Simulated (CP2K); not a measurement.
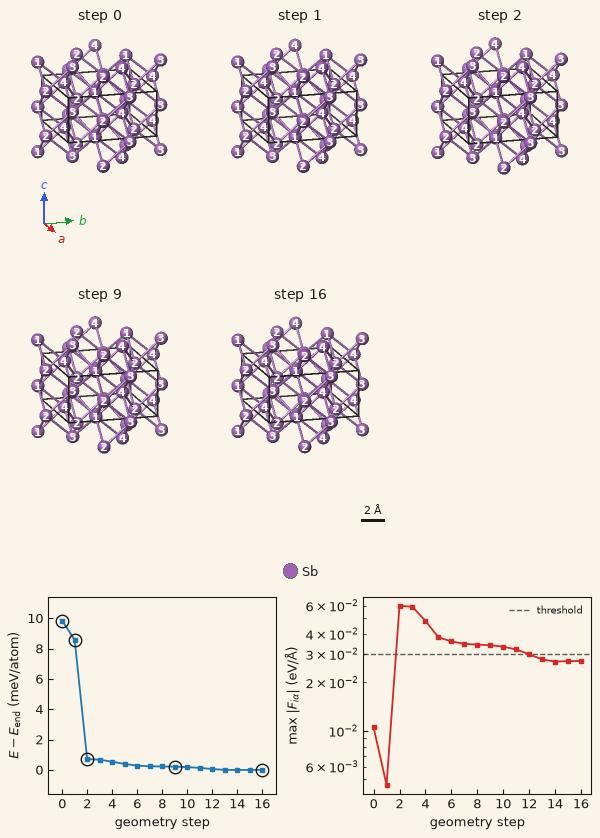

Frames of a relaxation of solid Sb (set up in I4/mcm), marked on the history of the run. The picture is a ball-and-stick view of the conventional cell (2 times the calculation's cell), seen slightly off an axis. Lengths and directions refer to the drawn axes.

The run lets cell and atoms move.

These are results of Kohn-Sham DFT of a periodic cell, PBEsol, GTH-PBE with UZH-TZVP basis (CP2K), not measurements.

The input:
```
&GLOBAL
  PROJECT sb_vcrelax
  RUN_TYPE CELL_OPT
  PRINT_LEVEL LOW
&END GLOBAL
&FORCE_EVAL
  METHOD QS
  STRESS_TENSOR ANALYTICAL
  &DFT
    BASIS_SET_FILE_NAME BASIS_MOLOPT_UZH
    POTENTIAL_FILE_NAME POTENTIAL_UZH
    &MGRID
      CUTOFF 450
      REL_CUTOFF 60
      NGRIDS 5
    &END MGRID
    &QS
      METHOD GPW
      EPS_DEFAULT 1.0E-10
      EXTRAPOLATION USE_PREV_P
    &END QS
    &KPOINTS
      SCHEME MONKHORST-PACK 6 6 6
      GAMMA_CENTERED T
    &END KPOINTS
    &SCF
      SCF_GUESS ATOMIC
      EPS_SCF 1.0E-6
      MAX_SCF 100
      ADDED_MOS 14
      CHOLESKY OFF
      EPS_EIGVAL 1.0E-7
      &DIAGONALIZATION ON
        ALGORITHM STANDARD
      &END DIAGONALIZATION
      &MIXING ON
        METHOD BROYDEN_MIXING
        ALPHA 0.4
        BETA 1.5
        NBUFFER 8
      &END MIXING
      &SMEAR ON
        METHOD FERMI_DIRAC
        ELECTRONIC_TEMPERATURE [K] 580.226
      &END SMEAR
    &END SCF
    &XC
      &XC_FUNCTIONAL
        &GGA_X_PBE_SOL
        &END GGA_X_PBE_SOL
        &GGA_C_PBE_SOL
        &END GGA_C_PBE_SOL
      &END XC_FUNCTIONAL
    &END XC
    &PRINT
      &KPOINTS ON
      &END KPOINTS
      &MULLIKEN ON
        &EACH
          CELL_OPT 0
        &END EACH
        ADD_LAST NUMERIC
      &END MULLIKEN
      &MO ON
        ENERGIES T
        OCCUPATION_NUMBERS T
        &EACH
          QS_SCF 0
          CELL_OPT 0
        &END EACH
        ADD_LAST NUMERIC
      &END MO
      &LOWDIN ON
        &EACH
          CELL_OPT 0
        &END EACH
        ADD_LAST NUMERIC
      &END LOWDIN
      &HIRSHFELD ON
        SHAPE_FUNCTION DENSITY
        &EACH
          CELL_OPT 0
        &END EACH
        ADD_LAST NUMERIC
      &END HIRSHFELD
    &END PRINT
  &END DFT
  &SUBSYS
    &CELL
      ABC 6.0485178328 6.0485178328 6.0485178328
      ALPHA_BETA_GAMMA 96.4386965676 96.4386965685 140.8703413661
      PERIODIC XYZ
    &END CELL
    &COORD
      SCALED
      Sb  0.6512630600 0.1512630600 0.8025261200
      Sb  0.1512630600 0.3487369400 0.5000000000
      Sb  0.3487369400 0.8487369400 0.1974738800
      Sb  0.8487369400 0.6512630600 0.5000000000
    &END COORD
    &KIND Sb
      BASIS_SET TZVP-MOLOPT-PBE-GTH-q5
      POTENTIAL GTH-PBE-q5
    &END KIND
    &PRINT
      &ATOMIC_COORDINATES ON
      &END ATOMIC_COORDINATES
      &CELL ON
      &END CELL
    &END PRINT
  &END SUBSYS
  &PRINT
    &FORCES ON
    &END FORCES
    &STRESS_TENSOR ON
    &END STRESS_TENSOR
  &END PRINT
&END FORCE_EVAL
&MOTION
  &CELL_OPT
    OPTIMIZER BFGS
    MAX_ITER 40
    MAX_FORCE [eV*angstrom^-1] 0.03
    RMS_FORCE [eV*angstrom^-1] 0.03
    MAX_DR 1.0E-2
    RMS_DR 1.0E-2
    EXTERNAL_PRESSURE [bar] 0.0
    PRESSURE_TOLERANCE [bar] 300
    KEEP_SPACE_GROUP T
  &END CELL_OPT
  &PRINT
    &TRAJECTORY ON
    &END TRAJECTORY
    &CELL ON
    &END CELL
    &FORCES ON
    &END FORCES
    &STRESS ON
    &END STRESS
    &RESTART OFF
    &END RESTART
    &RESTART_HISTORY OFF
    &END RESTART_HISTORY
  &END PRINT
&END MOTION
```

Launched with:
```bash
OMP_NUM_THREADS=1 mpirun -n 3 cp2k.psmp -i sb_vcrelax.inp -o sb_vcrelax.out
```

Q: Describe the path.

A: Over 16 geometry steps the energy falls by 9.8 meV per atom. The largest force component goes from 0.011 to 0.027 eV/Å. The largest moves relative to the cell, 0.021 Å, are those of Sb1, Sb2, Sb3 and Sb4. Sb3 goes along [−1 −1 0]. The volume changes by +4.6 %, with a 8.060 → 8.164 Å (+1.3 %), b 8.060 → 8.172 Å (+1.4 %), c 4.051 → 4.127 Å (+1.9 %), α 90.0° → 90.3°, β 90.0° → 90.3°, γ 90.0° → 89.6°. Among the contacts that change: Sb1–Sb3 3.028 → 3.123 Å, Sb1–Sb3 (another image) 3.028 → 3.103 Å, Sb1–Sb4 3.170 → 3.205 Å, Sb1–Sb2 3.170 → 3.204 Å. Within 0.06 Å the space group is I4/mcm at the start and I4/mcm at the end; at a tighter tolerance small leftover displacements or strains of the cell lower it. From step 0 to 1: volume +0.3 %, energy −1.3 meV per atom. From step 1 to 2: volume +3.3 %, energy −7.9 meV per atom. From step 2 to 9: Sb atoms move most (0.02 Å), volume +0.3 %, energy −0.5 meV per atom. From step 9 to 16: volume +0.7 %, energy −0.2 meV per atom.

```csv
step,"E − E(0), meV/atom","largest force component, eV/Å","pressure, GPa","volume, Å³/atom"
0,0.00,0.0105,2.13,32.896
1,-1.27,0.0046,1.97,32.981
2,-9.13,0.0599,0.10,34.079
3,-9.17,0.0589,0.05,34.116
4,-9.30,0.0482,-0.06,34.208
5,-9.45,0.0381,-0.09,34.260
6,-9.56,0.0360,-0.01,34.247
7,-9.60,0.0347,0.06,34.207
8,-9.61,0.0344,0.09,34.189
9,-9.63,0.0341,0.11,34.178
10,-9.66,0.0334,0.14,34.164
11,-9.71,0.0321,0.17,34.164
12,-9.78,0.0299,0.16,34.205
13,-9.84,0.0278,0.11,34.298
14,-9.84,0.0269,0.03,34.387
15,-9.84,0.0271,0.01,34.415
16,-9.84,0.0271,,34.415
```

Run time: the PBEsol cell relaxation behind this (4 atoms in its input) needed 3 min on 3 MPI ranks of Arm Neoverse V2. The host was shared with other jobs.
